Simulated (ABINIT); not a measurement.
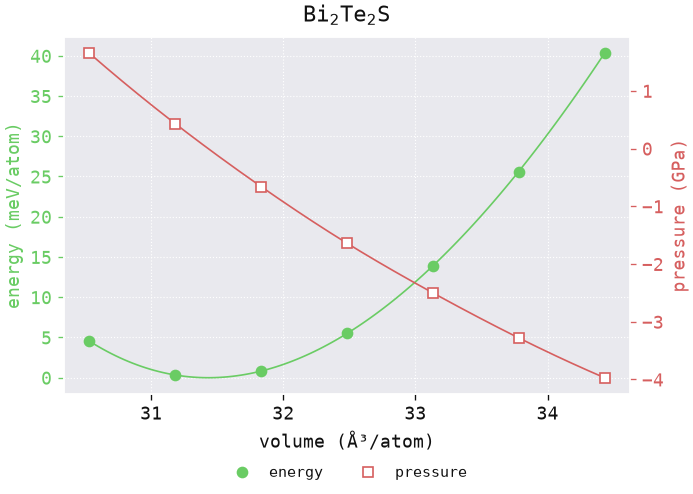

The figure shows the energy and pressure against volume for Bi₂Te₂S, space group R-3m (No. 166).

The given structure:
```
CELL_PARAMETERS angstrom
2.16272 1.24864 10.02359
-2.16272 1.24864 10.02359
0.00000 -2.49729 10.02359
ATOMIC_POSITIONS crystal
Bi 0.39200 0.39200 0.39200
Bi 0.60800 0.60800 0.60800
Te 0.78800 0.78800 0.78800
Te 0.21200 0.21200 0.21200
S 0.00000 0.00000 0.00000
```

Calculation (ABINIT 10.8.3): plane-wave DFT, no spin polarisation; energies at scaled volumes of the given cell, shape and fractions fixed, counted from the fit's minimum, third-order Birch-Murnaghan fit. Level: PBE.

k mesh 7×7×7; occupations Fermi–Dirac; smearing width 0.05 eV; potentials JTH PAW PBE v2.0; wave cutoff 598.7 eV; program settings ecut fine grid 1197.3 eV.

Question: What equilibrium volume and bulk modulus follow from the curve?

Answer: A third-order Birch–Murnaghan fit gives V0 = 31.43 Å³/atom, B0 = 53.5 GPa and B′ = 4.6.

Question: What does the pressure do across the range?

Answer: It falls from 1.65 GPa at volume 30.53 Å³/atom to −3.97 GPa at 34.43 Å³/atom, and changes sign near 31.44 Å³/atom.

Limits of the calculation: pressures at fixed basis lie under the slope of the energies; spin-orbit coupling left out, heavy elements; the atomic fractions, and in a volume scan the shape, are frozen while scaling, which makes layered, chain and framework solids too stiff.

The computed values:

```
volume (Å³/atom)  energy (meV/atom)  pressure (GPa)
           30.53               4.54            1.65
           31.18               0.34            0.43
           31.83               0.82           -0.66
           32.48               5.49           -1.64
           33.13              13.89           -2.50
           33.78              25.61           -3.28
           34.43              40.29           -3.97
```

Cost: the PBE equation of state behind this (5 atoms in its input) took 44 min (wall time) on 4 MPI ranks of Arm Neoverse V2. Launch command: `mpirun --bind-to none -np 4 abinit run.abi > log 2>&1`. The host was shared with other jobs.
